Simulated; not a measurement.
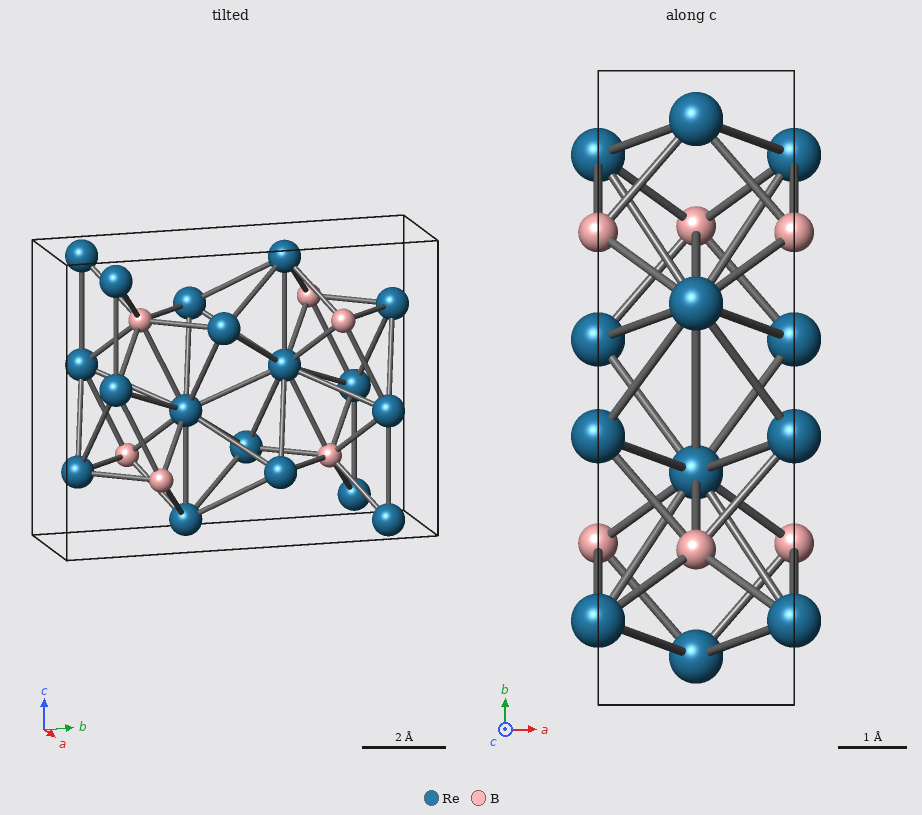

Shown here is a ball-and-stick view of the crystal, taken slightly off an axis and along the c axis. The lines enclose the conventional unit cell; boundary atoms appear with their images. Cell: a = 2.90 Å, b = 9.40 Å, c = 7.34 Å, α = 90.00°, β = 90.00°, γ = 90.00°.

The structure was taken from a structure as deposited in the Crystallography Open Database. Earlier steps of the study may have refined or changed the cell and positions. The program was used for an electronic-structure calculation on it.

### What structure is drawn here?

The structure is one of Re₃B. Space group: Cmcm (No. 63). Lattice: base-centred orthorhombic. One cell contains 12 Re, 4 B, 16 atoms in all. With all contacts inside bonding distance counted, the coordination numbers are Re 10 to 11 (mean 10.7) and B 8. Some metal-metal contacts may not be counted.

Setup: unnamed code, DFT PBE, scalar-relativistic, plane waves, PAW; a kinetic-energy cutoff of 420 eV, k-points about 0.19 Å⁻¹ apart, Gaussian smearing of 0.1 eV, no spin polarisation.

### Metal or not?

No gap: in this calculation bands cross the Fermi level.

### List the Bader charges.

Re +0.18 e; B -0.55 e.

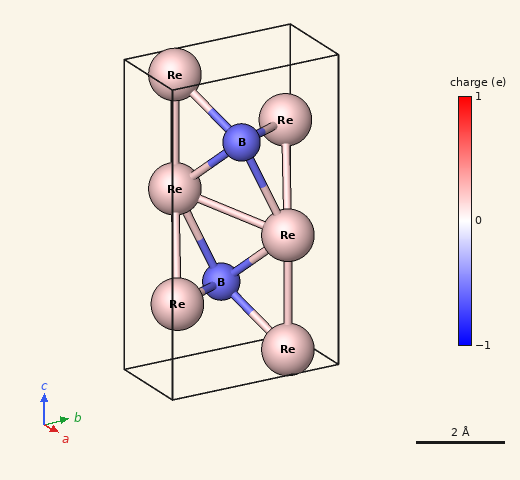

The atoms coloured by those charges. The run's cell of 8 atoms is drawn in a reduced setting, so axes and origin can differ from the first picture.

### Do the forces and the stress vanish for this geometry?

Yes. All forces vanish to within 0.01 eV/Å. The pressure is 0.0 GPa, close to zero.

Timing: the PBE single point behind this (8 atoms in its input) took 2.9 min on 2 threads of Arm Neoverse V2, with a peak memory of 1.8 GiB. The command was `dft run input.yaml --threads 2 --pin off --max-ram 5120MiB --backend cpu --events-out ev --progress --plain --runs-dir out`. The host was shared, so the time is rough. The program was a development build.
